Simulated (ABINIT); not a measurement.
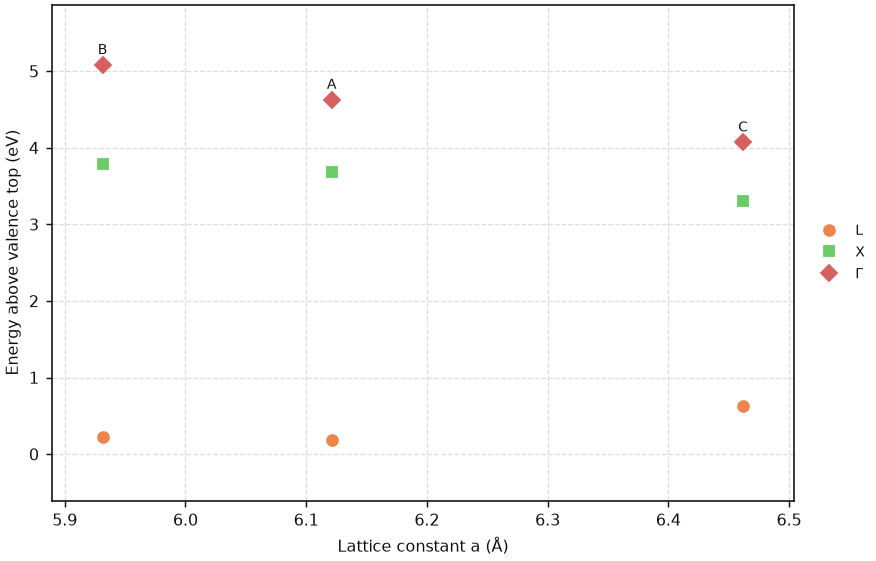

Lowest conduction level at each named k point, counted from the valence-band top at L, for three rocksalt crystals against the lattice constant, each in its database cell. All by ABINIT with LDA, without spin-orbit coupling, no moments; potentials: JTH PAW LDA v2.0.

**Which letter is which compound? They are PbTe, PbS and PbSe.**

A is PbSe; B is PbS; C is PbTe.

**How does the value at Γ change from S to Te?**

PbS 5.08, PbSe 4.63 and PbTe 4.07 eV: it falls at each step to the heavier element.

**With the valence top at L, which of these have their lowest conduction level there too?**

PbS, PbSe and PbTe (direct among these points).

```csv
compound,a (Å),k mesh,L (eV),X (eV),Γ (eV)
PbS,5.931,10×10×10,0.23,3.79,5.08
PbSe,6.121,10×10×10,0.18,3.68,4.63
PbTe,6.462,6×6×6,0.63,3.31,4.07
```

Spin-orbit coupling is left out, which matters for Pb, Te and Se. The cells aren't all at rest for this functional, so they lie at different pressures.

Cost: 3 timed runs behind this (LDA single point; inputs of 2 atoms) needed 10 to 41 s of wall time each, on one thread of Arm Neoverse V1 or Arm Neoverse V2. Launch command: `abinit run.abi > log 2>&1`. The hosts were shared with other jobs, which can slow a run.
